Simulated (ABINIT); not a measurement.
# Run report: SnSe2, rpa calculation (part 3 of 3)

The same run, continued: SnSe2 (P-3m1, 3 atoms in the cell); Kohn-Sham DFT of a periodic cell, PBE, PseudoDojo NC SR PBE v0.4.1 standard, RPA, no spin polarisation (ABINIT 10.8.3); cutoff 1061.24 eV, 4×4×2 k-mesh, fixed occupations. The structure derives from an entry of the Crystallography Open Database.

Geometry of the input (Å; fractional positions):
```
3.8110  0.0000  0.0000
-1.9055  3.3004  0.0000
0.0000  0.0000  6.1360
Sn 0.0000  0.0000  0.0000
Se 0.6667  0.3333  0.7510
Se 0.3333  0.6667  0.2490
```

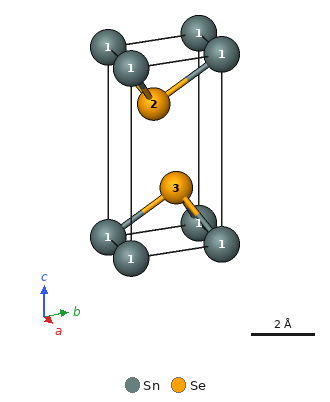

Fig. 1: The structure (ball-and-stick view of the cell of the calculation, seen slightly off an axis; atoms are numbered from 1 in the order of the input).

## Log, continued
```
--------------------------------------------------------------------------------
  q-point number  3        q = ( 0.500000, 0.000000, 0.000000) [r.l.u.]
--------------------------------------------------------------------------------
  Average fulfillment of the sum rule on Im[epsilon] for q-point    3 :     94.08  [%]

--------------------------------------------------------------------------------
  q-point number  4        q = ( 0.250000, 0.250000, 0.000000) [r.l.u.]
--------------------------------------------------------------------------------
  Average fulfillment of the sum rule on Im[epsilon] for q-point    4 :     94.45  [%]

--------------------------------------------------------------------------------
  q-point number  5        q = ( 0.000000, 0.000000, 0.500000) [r.l.u.]
--------------------------------------------------------------------------------
  Average fulfillment of the sum rule on Im[epsilon] for q-point    5 :    103.41  [%]

--------------------------------------------------------------------------------
  q-point number  6        q = ( 0.250000, 0.000000, 0.500000) [r.l.u.]
--------------------------------------------------------------------------------
  Average fulfillment of the sum rule on Im[epsilon] for q-point    6 :     98.30  [%]

--------------------------------------------------------------------------------
  q-point number  7        q = ( 0.500000, 0.000000, 0.500000) [r.l.u.]
--------------------------------------------------------------------------------
  Average fulfillment of the sum rule on Im[epsilon] for q-point    7 :     93.75  [%]

--------------------------------------------------------------------------------
  q-point number  8        q = ( 0.250000, 0.250000, 0.500000) [r.l.u.]
--------------------------------------------------------------------------------
  Average fulfillment of the sum rule on Im[epsilon] for q-point    8 :     94.01  [%]

== END DATASET(S) ==============================================================
================================================================================

 -outvars: echo values of variables after computation  --------
            acell      1.0000000000E+00  1.0000000000E+00  1.0000000000E+00 Bohr
           etotal1    -3.2130822122E+02
           etotal3     0.0000000000E+00
            fcart1     3.4896196708E-28  4.3172846921E-28 -0.0000000000E+00
                       4.9851709583E-29 -4.3172846921E-28 -1.5013319904E-02
                      -3.9881367666E-28 -3.1972025762E-39  1.5013319904E-02
            fcart3     0.0000000000E+00  0.0000000000E+00  0.0000000000E+00
                       0.0000000000E+00  0.0000000000E+00  0.0000000000E+00
                       0.0000000000E+00  0.0000000000E+00  0.0000000000E+00
            rprim      7.2017462609E+00  0.0000000000E+00  0.0000000000E+00
                      -3.6008731305E+00  6.2368952135E+00  0.0000000000E+00
                       0.0000000000E+00  0.0000000000E+00  1.1595359501E+01
           strten1    -1.9541780696E-04 -1.9541780672E-04 -1.9131934832E-04
                       0.0000000000E+00  0.0000000000E+00  1.2312069324E-13
           strten3     0.0000000000E+00  0.0000000000E+00  0.0000000000E+00
                       0.0000000000E+00  0.0000000000E+00  0.0000000000E+00
           xangst      0.0000000000E+00  0.0000000000E+00  0.0000000000E+00
                       1.9054999987E+00  1.1001409372E+00  4.6081359969E+00
                      -1.7639500433E-11  2.2002818744E+00  1.5278639990E+00
             xred      0.0000000000E+00  0.0000000000E+00  0.0000000000E+00
                       6.6666666667E-01  3.3333333333E-01  7.5100000000E-01
                       3.3333333333E-01  6.6666666667E-01  2.4900000000E-01
 Calculation completed.
```

## Summary

| quantity | value |
| --- | --- |
| outcome | converged |
| space group (tolerance 0.01 Å) | P-3m1 (164) |
| electrons treated | 46 |
| gap on the k-point mesh | 0.85 eV |

## Notes

Also noted for this run: Slow version without MPI-IO support. Processors send data to master. Points of doubt noted for this run: k mesh coarse for many body; rpa lacks q0 head.

Hardware used: 4 MPI ranks of Arm Neoverse V2. The host was shared with other jobs.
